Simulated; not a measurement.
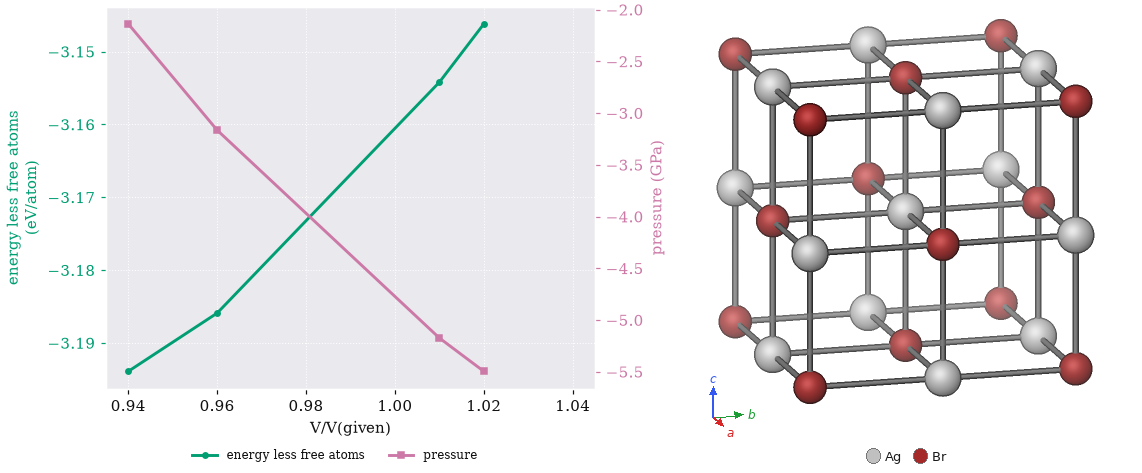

The figure shows the energy less free atoms and pressure against V/V(given) for AgBr, space group Fm-3m (No. 225). The conventional cell is drawn beside the plot.

Cell as given: a = 4.082 Å, b = 4.082 Å, c = 4.082 Å, α = 60.00°, β = 60.00°, γ = 60.00°; 2 atoms.

Computed with an electronic-structure code: periodic Kohn-Sham DFT of a crystal at fixed atoms, scaled to the stated factor times the given cell; pressure positive in compression, energy less spherical unpolarised free atoms. Level: LDA.

method all-electron LAPW; relativity scalar; k mesh 7×7×7; occupations Fermi–Dirac; smearing width 0.03 eV; basis error target 0.5 (meV/atom); nucleus Gaussian.

V(given) is 24.04 Å³/atom.

The point at V/V(given) 1.04 is left out of the plot. What does the calculation give there?

```tsv
V/V(given)	energy less free atoms (eV/atom)	pressure (GPa)
1.04	-3.1288	-6.072
```

Keep in mind: small gap, it may come from the mesh; the volumes run don't bracket the minimum of the energy, so any equilibrium value is extrapolated.

Timing: 5 timed runs behind this (inputs of 2 atoms) took 7.3 to 7.8 s of wall time each (median 7.5 s), on one thread of Arm Neoverse V2. Launch command: `dft run input.yaml --threads 1 --pin off --max-ram 3072MiB --backend cpu --events-out ev --progress --plain --runs-dir out`. The hosts were shared with other jobs. The program was a development build.
